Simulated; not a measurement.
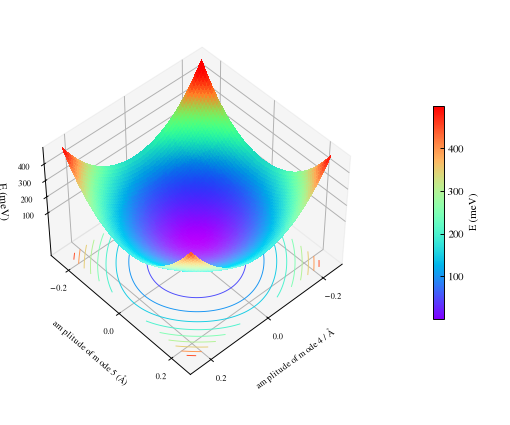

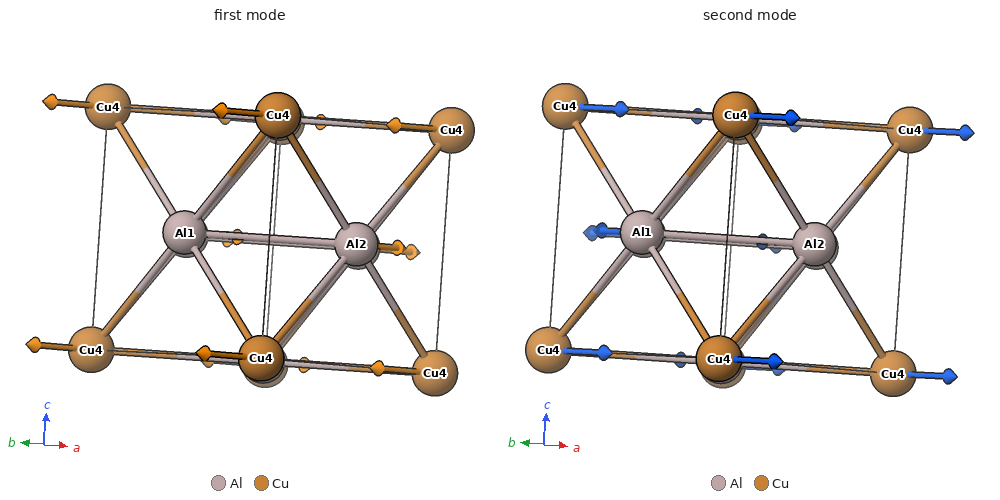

Energy landscape of Al₃Cu (Pm-3m, No. 221; 4 atoms in the cell). The energy is mapped over two normal modes frozen in (zone-centre modes of the 4-atom cell of this scan). First axis: amplitude of mode 4 (113 cm⁻¹), largest displacement. Second axis: amplitude of mode 5 (113 cm⁻¹), largest displacement. Nothing is relaxed (the cell and all other modes fixed). Grid: 11 × 11 points; 21 points were computed and 100 follow by symmetry. Points are written as (first, second). Energies are in meV per cell, from the lowest grid point. All numbers below come from DFT LDA, scalar-relativistic, plane waves, PAW. Settings: cutoff 520 eV, k-mesh 10×10×10, gaussian smearing 0.15 eV, no spin polarisation.

The picture shows a relief with its contours projected below. Between grid points the surface is interpolated. The second picture is the structure at the lowest point

Question: Describe this landscape.

Answer: The lowest grid point is at (0.000 Å, 0.000 Å). No other kind of well shows on this grid. The highest grid point, (−0.236 Å, −0.236 Å), lies 499 meV above the lowest.

The values on the grid:

```csv
"second ↓, first →",−0.236,−0.189,−0.142,−0.094,−0.047,0.000,0.047,0.094,0.142,0.189,0.236
0.236,499,374,284,224,189,178,189,224,284,374,499
0.189,374,271,196,146,117,108,117,146,196,271,374
0.142,284,196,133,90,66,58,66,90,133,196,284
0.094,224,146,90,53,32,25,32,53,90,146,224
0.047,189,117,66,32,12,6,12,32,66,117,189
0.000,178,108,58,25,6,0,6,25,58,108,178
−0.047,189,117,66,32,12,6,12,32,66,117,189
−0.094,224,146,90,53,32,25,32,53,90,146,224
−0.142,284,196,133,90,66,58,66,90,133,196,284
−0.189,374,271,196,146,117,108,117,146,196,271,374
−0.236,499,374,284,224,189,178,189,224,284,374,499
```

The whole map (21 points run) took 12 min on 2 threads of Arm Neoverse N1, with other jobs on the host.

PAW datasets: the set soft_1.
